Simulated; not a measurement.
**Geometry relaxation, with input and output: Sb$_{8}$Te$_{12}$CS$_{2}$ (part 1 of 4)**

Sb$_{8}$Te$_{12}$CS$_{2}$ (slab, 23 atoms in the cell), computed with DFT PBE+D3(BJ), scalar-relativistic, plane waves, PAW, no spin polarisation.

The structure derives from an entry of the Crystallography Open Database. The input holds or restrains some coordinates. Forces given for the steps count only the free coordinates. It belongs to a series of runs on one base structure; here: 1 CS2 a cell, flat, over a top Te site.

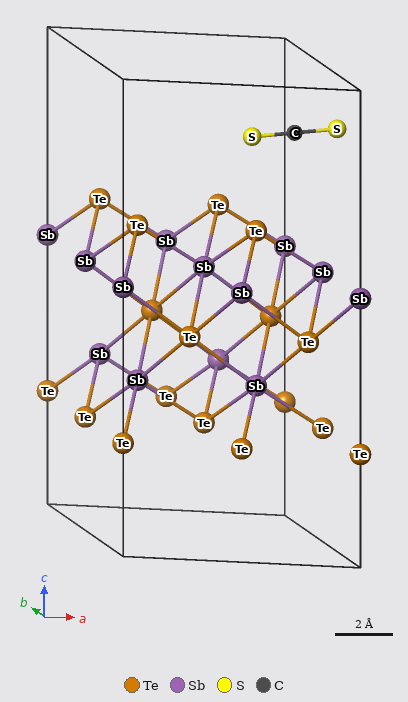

**Figure 1.** The starting structure (ball-and-stick view of the cell of the calculation, with the vacuum cut short, seen slightly off an axis). An atom can appear more than once, as a periodic image.

Key numbers:

- outcome: converged under the restraints of the input
- electrons treated: 328
- free energy: −137699.7163 eV
- work function, top face: 4.63 eV
- work function, bottom face: 4.67 eV
- Fermi energy: 1.270 eV
- gap on the k-point mesh: 0.75 eV
- final volume: 1603.80 Å³
- work function (upper face): 4.63 eV
- largest force (length of the vector) at the end, held atoms and coordinates included: 0.159 eV/Å
- hardware: 4 threads of Arm Neoverse V2, 24 GiB of memory available, shared host
- wall time: 4.7 min (CPU time 18 min)
- peak memory: 5.4 GiB

Notes:

The program warns: the exchange-correlation potential is rough where the density is thin.

Input file:
```yaml
crystal:
  lattice:
    - [8.5462928791, 0.0, 0.0]
    - [-4.2731464396, 7.4013067415, 0.0]
    - [0.0, 0.0, 25.3550854959]
  atoms:
    - { symbol: Te, position: [0.5, 0.5, 0.3155185574] }
    - { symbol: Te, position: [0.5, 0.0, 0.3155185574] }
    - { symbol: Te, position: [0.0, 0.5, 0.3155185574] }
    - { symbol: Te, position: [0.0, 0.0, 0.3155185574] }
    - { symbol: Sb, position: [0.6666666667, 0.3333333333, 0.3831921653] }
    - { symbol: Sb, position: [0.6666666667, 0.8333333333, 0.3831921653] }
    - { symbol: Sb, position: [0.1666666667, 0.3333333333, 0.3831921653] }
    - { symbol: Sb, position: [0.1666666667, 0.8333333333, 0.3831921653] }
    - { symbol: Te, position: [0.3333333333, 0.1666666667, 0.4604482947] }
    - { symbol: Te, position: [0.3333333333, 0.6666666667, 0.4604482947] }
    - { symbol: Te, position: [0.8333333333, 0.1666666667, 0.4604482947] }
    - { symbol: Te, position: [0.8333333333, 0.6666666667, 0.4604482947] }
    - { symbol: Sb, position: [0.5, 0.5, 0.5379261652] }
    - { symbol: Sb, position: [0.5, 0.0, 0.5379261652] }
    - { symbol: Sb, position: [0.0, 0.5, 0.5379261652] }
    - { symbol: Sb, position: [0.0, 0.0, 0.5379261652] }
    - { symbol: Te, position: [0.6666666667, 0.3333333333, 0.6044467757] }
    - { symbol: Te, position: [0.6666666667, 0.8333333333, 0.6044467757] }
    - { symbol: Te, position: [0.1666666667, 0.3333333333, 0.6044467757] }
    - { symbol: Te, position: [0.1666666667, 0.8333333333, 0.6044467757] }
    - { symbol: S, position: [0.1666666667, 0.8333333333, 0.7203998456] }
    - { symbol: C, position: [-0.0505995085, 0.7126210891, 0.7203998456] }
    - { symbol: S, position: [-0.2678842982, 0.5919032724, 0.7203998456] }
basis:
  ecutwfc: 420
kpoints:
  mp_grid: { grid: [2, 2, 1] }
hamiltonian:
  xc: pbe
  dispersion: d3bj
scf:
  occupations: { method: gaussian, width: 0.05 }
output:
  forces: true
  eigenvalues: true
  write_density: true
  write_potential: true
  elf: true
  volumetric_format: npy
relax:
  adjacent_minimum: "off"
  f_tol: 0.04
  max_steps: 100
  constraints: [{ sites: [0, 1, 2, 3, 4, 5, 6, 7] }]
efield:
  axis: 3
  dipole_correction: true
  ramp_width: 0.04
```

Launch command:
```bash
dft run input.yaml --threads 4 --pin off --max-ram 10240MiB --backend cpu --events-out ev --progress --plain --runs-dir out
```

Log:
```
Engine: dft, aarch64-unknown-linux-gnu
Pseudopotentials: kind: paw
Pseudopotential: Te, paw, valence charge 16, recommended cutoff 420 eV (normal), Te.paw
Pseudopotential: Sb, paw, valence charge 15, recommended cutoff 420 eV (normal), Sb.paw
Pseudopotential: S, paw, valence charge 6, recommended cutoff 420 eV (normal), S.paw
Pseudopotential: C, paw, valence charge 4, recommended cutoff 420 eV (normal), C.paw
Functional definition: PBE
  parameter kappa = 0.804
  parameter beta = 0.06672455060314922
  exchange = pbe_x(kappa = kappa, mu = beta*pi^2/3)
  correlation = pbe_c(beta = beta)
Crystal: 23 atoms, lattice volume = 1603.804 Å³
Basis set: ecut = 420 eV, 31327 PW (Γ), exchange–correlation on 120×120×360 points (8 copies of the dense FFT grid, shifted against one another)
Bands: 197, of which v1, the nominal top of the filled ones, is band 164 counted from 1 (163 counted from 0)
Symmetry: 1 space group operations
Space group: P1 (ITA 1), of the structure as read, at distance tolerance 1.2e-4 Å
k-points: 4
Non-local potential: Te, projectors of the file, l = 0: 2, l = 1: 2, l = 2: 2, l = 3: 2
Non-local potential: Sb, projectors of the file, l = 0: 2, l = 1: 2, l = 2: 2, l = 3: 2
Non-local potential: S, projectors of the file, l = 0: 2, l = 1: 2, l = 2: 2
Non-local potential: C, projectors of the file, l = 0: 2, l = 1: 2, l = 2: 1
PAW form: soft (Blöchl's): semilocal exchange-correlation on the pseudo side does not see the compensation charge
PAW one-centre angular grid: Te, 590 points (default); XC on 64 Gauss nodes
PAW one-centre angular grid: Sb, 590 points (default); XC on 64 Gauss nodes
PAW one-centre angular grid: S, 110 points (default); XC on 64 Gauss nodes
PAW one-centre angular grid: C, 110 points (default); XC on 64 Gauss nodes
Initial density: superposition of atomic densities (neutral atoms: chi_scale 0, normalization atom), corrected by the library's trained network
Initial wavefunctions: pseudopotential atomic-orbital guess
Functional: x = pbe(κ = 0.804, μ = 0.2195149727645171), c = pbe(β = 0.06672455060314922)
SCF iter   1: F=—  HF=-137699.287799 eV  |F-HF|=—  |Δ(HF+E_count)|=         —  Δρ=1.85e-3  dr2=3.93e-1  ethr=1.77e-3  p=-0.135 e·Å  D=-1.52e-2 V/Å  ΔV_dip=0.39 eV  dr2_dipole=1.24e-1  V_vac-E_F(+/−)=4.79/4.41 eV  ⟨swp⟩=8.2  Hψ=3412  notcnv=0  defer=35
efield: sawtooth ramp at fractional position 0.9980 (placed from the atoms, in the widest stretch of the axis that holds none; the zero of the levels goes with the place), width 0.0400; the density the first Hamiltonian is built on has a dipole p = -0.135 e·Å; the dipole correction subtracts the counter field D = -1.52e-2 V/Å, which shifts the + side's vacuum level by +0.39 eV against the − side's; the planar-averaged density in the ramp window peaks in size at 7.3e-6 e/Å³
preconditioner: auto → Resta (q_TF=auto, 2.094 Å⁻¹)  ε∞=2.6  [insulator: Δε(μ)=0.665 eV  Ē_g=8.106 eV  σ=0.050 eV  W_gap=1.00  n_scr=238 (ndim 8)  ℏωp=10.4 eV  f_vac=0.537  D(μ)=0.00/eV (n_scr^D=0)  ε∞_Penn≈2.6  vacuum switching on, ρ_ref=4.8e-3 e/Å³]
SCF iter   2: F=—  HF=-137699.441028 eV  |F-HF|=—  |Δ(HF+E_count)|=   1.53e-1  Δρ=2.99e-3  dr2=3.74e0  ethr=1.20e-4  p=0.191 e·Å  D=2.15e-2 V/Å  ΔV_dip=-0.54 eV  dr2_dipole=1.72e0  V_vac-E_F(+/−)=4.40/4.94 eV  ⟨swp⟩=3.0  Hψ=1200  notcnv=0  defer=112
SCF iter   3: F=—  HF=-137699.271652 eV  |F-HF|=—  |Δ(HF+E_count)|=   1.69e-1  Δρ=1.26e-3  dr2=6.71e-1  ethr=1.20e-4  p=-0.081 e·Å  D=-9.17e-3 V/Å  ΔV_dip=0.23 eV  dr2_dipole=3.44e-1  V_vac-E_F(+/−)=4.74/4.51 eV  ⟨swp⟩=3.8  Hψ=1773  notcnv=0  defer=99
SCF iter   4: F=—  HF=-137699.232818 eV  |F-HF|=—  |Δ(HF+E_count)|=   3.88e-2  Δρ=4.97e-4  dr2=1.07e-2  ethr=1.20e-4  p=0.000 e·Å  D=3.27e-5 V/Å  ΔV_dip=-0.00 eV  dr2_dipole=5.11e-3  V_vac-E_F(+/−)=4.58/4.58 eV  ⟨swp⟩=2.0  Hψ=785  notcnv=0  defer=99
SCF iter   5: F=—  HF=-137699.233779 eV  |F-HF|=—  |Δ(HF+E_count)|=   9.60e-4  Δρ=2.56e-4  dr2=1.76e-3  ethr=3.26e-6  p=0.028 e·Å  D=3.19e-3 V/Å  ΔV_dip=-0.08 eV  dr2_dipole=7.48e-5  V_vac-E_F(+/−)=4.54/4.62 eV  ⟨swp⟩=2.0  Hψ=1083  notcnv=0  defer=99
SCF iter   6: F=—  HF=-137699.234224 eV  |F-HF|=—  |Δ(HF+E_count)|=   4.45e-4  Δρ=1.03e-4  dr2=2.25e-4  ethr=5.35e-7  p=0.041 e·Å  D=4.68e-3 V/Å  ΔV_dip=-0.12 eV  dr2_dipole=2.63e-6  V_vac-E_F(+/−)=4.51/4.63 eV  ⟨swp⟩=2.0  Hψ=937  notcnv=0  defer=99
SCF iter   7: F=-137699.234308 eV  HF=-137699.234294 eV  |F-HF|=1.41e-5  |Δ(HF+E_count)|=   6.95e-5  Δρ=4.14e-5  dr2=3.32e-5  ethr=1.22e-8  p=0.042 e·Å  D=4.77e-3 V/Å  ΔV_dip=-0.12 eV  dr2_dipole=1.97e-7  V_vac-E_F(+/−)=4.52/4.64 eV  ⟨swp⟩=23.0  Hψ=8740  notcnv=0
SCF 1 converged in 7 iterations: F = -137699.234308 eV  dr2 = 3.32e-5
  greatest PAW one-centre occupation: 0.998 electrons in one spin orbital (limit 2), on the Te atom at site 19 (counted from 0), in its partial waves of l = 2
relax step   1: F+E_penalty+E_count = -137699.23430790 eV  Δ(F+E_penalty+E_count) = +0.000e0 eV  max|allowed force component| = 1.905e0 eV/Å  Δτ_max = 0.0000 Å  (7 SCF iters, dr2 threshold 4.00e-5 eV, accepted)
Initial density: handed on by an earlier stage of this run
Initial wavefunctions: those handed on with the density
iter 1 solved again at ethr=2.95e-5 eV; its pass at ethr=3.10e-3 eV (dr2=9.69e-2 eV) is discarded
SCF iter   1: F=—  HF=-137699.569811 eV  |F-HF|=—  |Δ(HF+E_count)|=         —  Δρ=2.93e-3  dr2=1.05e-1  ethr=2.95e-5  p=0.042 e·Å  D=4.77e-3 V/Å  ΔV_dip=-0.12 eV  dr2_dipole=6.81e-3  V_vac-E_F(+/−)=4.54/4.67 eV  ⟨swp⟩=2.0  Hψ=2808  notcnv=0  defer=109
efield: sawtooth ramp at fractional position 0.9980 (handed on by an earlier solve), width 0.0400; the density the first Hamiltonian is built on has a dipole p = 0.042 e·Å; the dipole correction subtracts the counter field D = 4.77e-3 V/Å, which shifts the + side's vacuum level by -0.12 eV against the − side's; the planar-averaged density in the ramp window peaks in size at 3.2e-6 e/Å³
preconditioner: auto → Resta (q_TF=auto, 2.094 Å⁻¹)  ε∞=2.6  [insulator: Δε(μ)=0.698 eV  Ē_g=8.109 eV  σ=0.050 eV  W_gap=1.00  n_scr=238 (ndim 8)  ℏωp=10.4 eV  f_vac=0.537  D(μ)=0.00/eV (n_scr^D=0)  ε∞_Penn≈2.6  vacuum switching on, ρ_ref=4.8e-3 e/Å³]
SCF iter   2: F=—  HF=-137699.559893 eV  |F-HF|=—  |Δ(HF+E_count)|=   9.92e-3  Δρ=1.57e-3  dr2=1.93e-1  ethr=2.95e-5  p=-0.034 e·Å  D=-3.84e-3 V/Å  ΔV_dip=0.10 eV  dr2_dipole=8.81e-2  V_vac-E_F(+/−)=4.71/4.62 eV  ⟨swp⟩=3.5  Hψ=1556  notcnv=0  defer=112  recentre
SCF iter   3: F=—  HF=-137699.578878 eV  |F-HF|=—  |Δ(HF+E_count)|=   1.90e-2  Δρ=1.69e-3  dr2=5.47e-1  ethr=2.95e-5  p=0.096 e·Å  D=1.08e-2 V/Å  ΔV_dip=-0.27 eV  dr2_dipole=2.71e-1  V_vac-E_F(+/−)=4.49/4.77 eV  ⟨swp⟩=3.2  Hψ=965  notcnv=0  defer=112
SCF iter   4: F=—  HF=-137699.547946 eV  |F-HF|=—  |Δ(HF+E_count)|=   3.09e-2  Δρ=5.93e-4  dr2=8.67e-3  ethr=2.95e-5  p=0.007 e·Å  D=7.84e-4 V/Å  ΔV_dip=-0.02 eV  dr2_dipole=3.29e-3  V_vac-E_F(+/−)=4.63/4.65 eV  ⟨swp⟩=3.0  Hψ=1073  notcnv=0  defer=112
SCF iter   5: F=—  HF=-137699.547693 eV  |F-HF|=—  |Δ(HF+E_count)|=   2.53e-4  Δρ=2.17e-4  dr2=9.13e-4  ethr=2.64e-6  p=0.021 e·Å  D=2.34e-3 V/Å  ΔV_dip=-0.06 eV  dr2_dipole=6.26e-7  V_vac-E_F(+/−)=4.61/4.67 eV  ⟨swp⟩=2.0  Hψ=964  notcnv=0  defer=112
SCF iter   6: F=—  HF=-137699.547715 eV  |F-HF|=—  |Δ(HF+E_count)|=   2.21e-5  Δρ=9.31e-5  dr2=1.63e-4  ethr=2.78e-7  p=0.025 e·Å  D=2.84e-3 V/Å  ΔV_dip=-0.07 eV  dr2_dipole=8.43e-7  V_vac-E_F(+/−)=4.59/4.67 eV  ⟨swp⟩=2.0  Hψ=851  notcnv=0  defer=112
SCF iter   7: F=-137699.547757 eV  HF=-137699.547748 eV  |F-HF|=9.25e-6  |Δ(HF+E_count)|=   3.24e-5  Δρ=2.98e-5  dr2=1.49e-5  ethr=3.05e-8  p=0.028 e·Å  D=3.12e-3 V/Å  ΔV_dip=-0.08 eV  dr2_dipole=7.00e-8  V_vac-E_F(+/−)=4.59/4.67 eV  ⟨swp⟩=20.0  Hψ=7391  notcnv=0
SCF 2 converged in 7 iterations: F = -137699.547757 eV  dr2 = 1.49e-5
relax step   2: F+E_penalty+E_count = -137699.54775688 eV  Δ(F+E_penalty+E_count) = -3.134e-1 eV  max|allowed force component| = 1.056e0 eV/Å  Δτ_max = 0.1947 Å  (7 SCF iters, dr2 threshold 1.00e-4 eV, accepted)
[... from here on the SCF iterations and repeated set-up lines of each step are left out, up to the last step ...]
SCF 3 converged in 7 iterations: F = -137699.652806 eV  dr2 = 2.53e-5
relax step   3: F+E_penalty+E_count = -137699.65280621 eV  Δ(F+E_penalty+E_count) = -1.050e-1 eV  max|allowed force component| = 1.737e-1 eV/Å  Δτ_max = 0.1997 Å  (7 SCF iters, dr2 threshold 6.97e-5 eV, accepted)
SCF 4 converged in 11 iterations: F = -137699.693069 eV  dr2 = 1.65e-7
relax step   4: F+E_penalty+E_count = -137699.69306855 eV  Δ(F+E_penalty+E_count) = -4.026e-2 eV  max|allowed force component| = 9.888e-2 eV/Å  Δτ_max = 0.2000 Å  (11 SCF iters, dr2 threshold 1.89e-6 eV, accepted)
SCF 5 converged in 10 iterations: F = -137699.709054 eV  dr2 = 2.34e-8
relax step   5: F+E_penalty+E_count = -137699.70905409 eV  Δ(F+E_penalty+E_count) = -1.599e-2 eV  max|allowed force component| = 8.735e-2 eV/Å  Δτ_max = 0.2000 Å  (10 SCF iters, accepted)
SCF 6 converged in 8 iterations: F = -137699.715494 eV  dr2 = 9.06e-7
relax step   6: F+E_penalty+E_count = -137699.71549398 eV  Δ(F+E_penalty+E_count) = -6.440e-3 eV  max|allowed force component| = 1.793e-2 eV/Å  Δτ_max = 0.1414 Å  (8 SCF iters, dr2 threshold 2.47e-6 eV, accepted)
SCF 7 converged in 4 iterations: F = -137699.715494 eV  dr2 = 7.70e-8
relax step   7: F+E_penalty+E_count = -137699.71549445 eV  Δ(F+E_penalty+E_count) = -4.663e-7 eV  max|allowed force component| = 1.825e-2 eV/Å  Δτ_max = 0.0000 Å  (4 SCF iters, accepted)
SCF 8 converged in 10 iterations: F = -137699.712673 eV  dr2 = 2.49e-8
relax step   8: F+E_penalty+E_count = -137699.71267251 eV  Δ(F+E_penalty+E_count) = +2.822e-3 eV  max|allowed force component| = 2.745e-1 eV/Å  Δτ_max = 0.1954 Å  (10 SCF iters, rejected (line search))
SCF 9 converged in 9 iterations: F = -137699.715893 eV  dr2 = 4.48e-8
relax step   9: F+E_penalty+E_count = -137699.71589251 eV  Δ(F+E_penalty+E_count) = -3.981e-4 eV  max|allowed force component| = 1.099e-1 eV/Å  Δτ_max = 0.0952 Å  (9 SCF iters, accepted)
SCF 10 converged in 6 iterations: F = -137699.716289 eV  dr2 = 2.24e-6
relax step  10: F+E_penalty+E_count = -137699.71628895 eV  Δ(F+E_penalty+E_count) = -3.964e-4 eV  max|allowed force component| = 3.012e-2 eV/Å  Δτ_max = 0.0159 Å  (6 SCF iters, dr2 threshold 1.21e-5 eV, accepted)
iter 1 solved again at ethr=6.80e-10 eV; its pass at ethr=3.10e-3 eV (dr2=2.23e-6 eV) is discarded
SCF iter   1: F=—  HF=-137699.716354 eV  |F-HF|=—  |Δ(HF+E_count)|=         —  Δρ=9.20e-6  dr2=2.23e-6  ethr=6.80e-10  p=0.016 e·Å  D=1.76e-3 V/Å  ΔV_dip=-0.04 eV  dr2_dipole=1.57e-7  V_vac-E_F(+/−)=4.63/4.67 eV  ⟨swp⟩=1.0  Hψ=1848  notcnv=0
efield: sawtooth ramp at fractional position 0.9980 (handed on by an earlier solve), width 0.0400; the density the first Hamiltonian is built on has a dipole p = 0.016 e·Å; the dipole correction subtracts the counter field D = 1.76e-3 V/Å, which shifts the + side's vacuum level by -0.04 eV against the − side's; the planar-averaged density in the ramp window peaks in size at 3.0e-6 e/Å³
SCF iter   2: F=—  HF=-137699.716291 eV  |F-HF|=—  |Δ(HF+E_count)|=   6.29e-5  Δρ=6.41e-6  dr2=8.29e-6  ethr=6.80e-10  p=0.016 e·Å  D=1.78e-3 V/Å  ΔV_dip=-0.05 eV  dr2_dipole=3.69e-6  V_vac-E_F(+/−)=4.63/4.67 eV  ⟨swp⟩=2.0  Hψ=935  notcnv=0
SCF iter   3: F=—  HF=-137699.716291 eV  |F-HF|=—  |Δ(HF+E_count)|=   2.98e-7  Δρ=6.18e-6  dr2=1.38e-5  ethr=6.80e-10  p=0.015 e·Å  D=1.71e-3 V/Å  ΔV_dip=-0.04 eV  dr2_dipole=6.81e-6  V_vac-E_F(+/−)=4.63/4.67 eV  ⟨swp⟩=2.0  Hψ=816  notcnv=0
SCF iter   4: F=—  HF=-137699.716290 eV  |F-HF|=—  |Δ(HF+E_count)|=   6.63e-7  Δρ=2.66e-6  dr2=3.80e-7  ethr=6.80e-10  p=0.015 e·Å  D=1.75e-3 V/Å  ΔV_dip=-0.04 eV  dr2_dipole=1.11e-8  V_vac-E_F(+/−)=4.63/4.67 eV  ⟨swp⟩=2.0  Hψ=797  notcnv=0
SCF iter   5: F=-137699.716290 eV  HF=-137699.716290 eV  |F-HF|=1.02e-8  |Δ(HF+E_count)|=   1.17e-8  Δρ=9.86e-7  dr2=2.04e-8  ethr=3.05e-11  p=0.015 e·Å  D=1.75e-3 V/Å  ΔV_dip=-0.04 eV  dr2_dipole=1.88e-10  V_vac-E_F(+/−)=4.63/4.67 eV  ⟨swp⟩=9.0  Hψ=4890  notcnv=0
SCF 11 converged in 5 iterations: F = -137699.716290 eV  dr2 = 2.04e-8
relax step  11: F+E_penalty+E_count = -137699.71629035 eV  Δ(F+E_penalty+E_count) = -1.397e-6 eV  max|allowed force component| = 2.988e-2 eV/Å  Δτ_max = 0.0000 Å  (5 SCF iters, accepted)
```

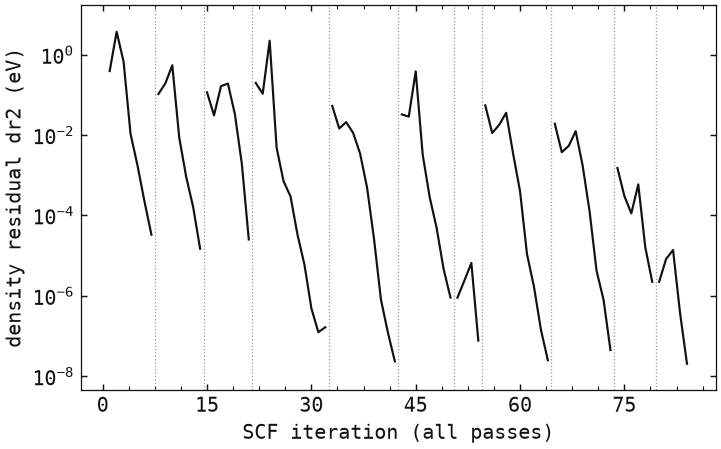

**Figure 2.** Convergence of the self-consistent field: density residual dr2 against the SCF iteration. The dotted lines part the SCF passes of the relaxation: geometry steps, rejected trials and re-solves on a re-selected basis. The 11 passes take 4 to 11 iterations each, 84 in all.

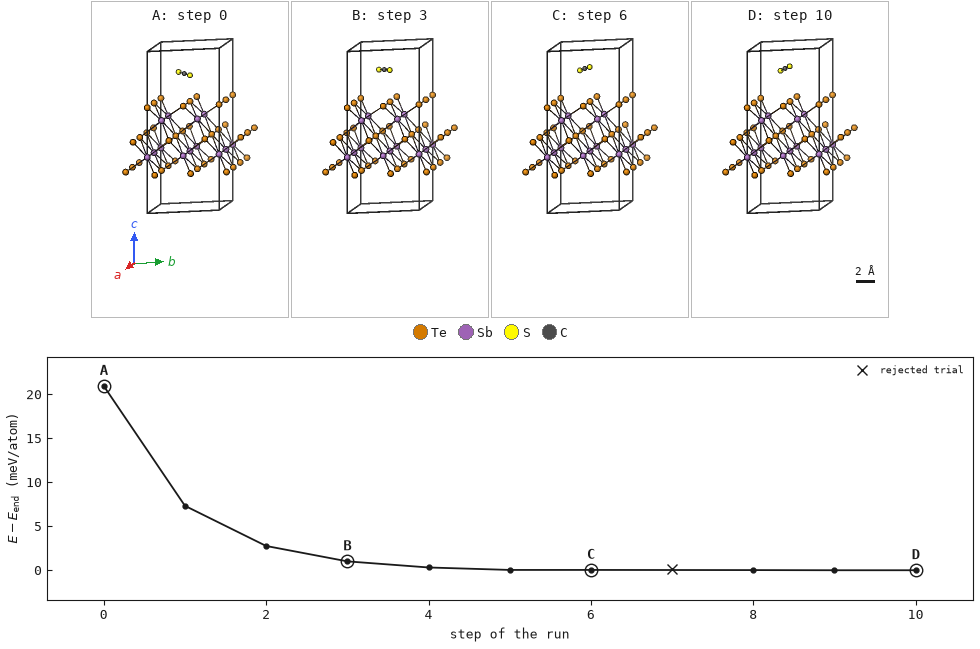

**Figure 3.** Frames of the restrained relaxation (ball-and-stick view of the cell of the calculation, with the vacuum cut short (origin shifted), with bonded neighbours outside it, seen slightly off an axis) above the curves, on which the letters mark them (the first geometry is step 0 here and step 1 in the log).

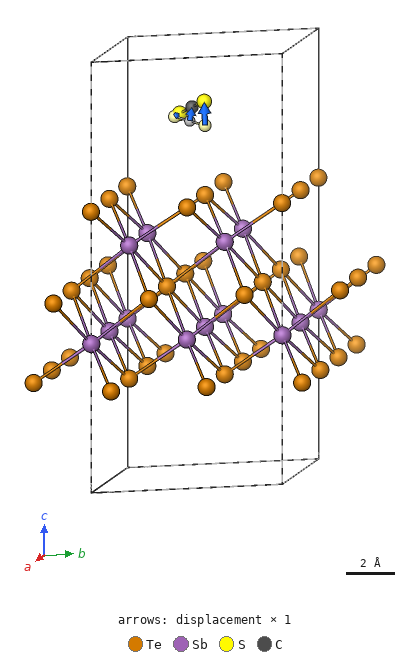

**Figure 4.** Start (faint) and end (solid) with the displacements as blue arrows, at true length (ball-and-stick view of the cell of the calculation, with the vacuum cut short (origin shifted), with bonded neighbours outside it, seen slightly off an axis). S21 moves most: 1.01 Å. Largest moves by element: S 1.01 Å, C 0.60 Å, Sb 0.02 Å, Te 0.02 Å. The lattice vectors keep their values. Among the contacts that change: C22–S23 1.611 → 1.560 Å, Te10–Sb13 3.154 → 3.158 Å. After 10 geometry steps the energy has fallen by 21.0 meV per atom. Largest force component: 1.9 eV/Å at the start, 0.03 eV/Å at the end. The line search rejected the trial step at point 7 (counted from 0) and went back. (Atoms are counted from 1 in the order of the input.)
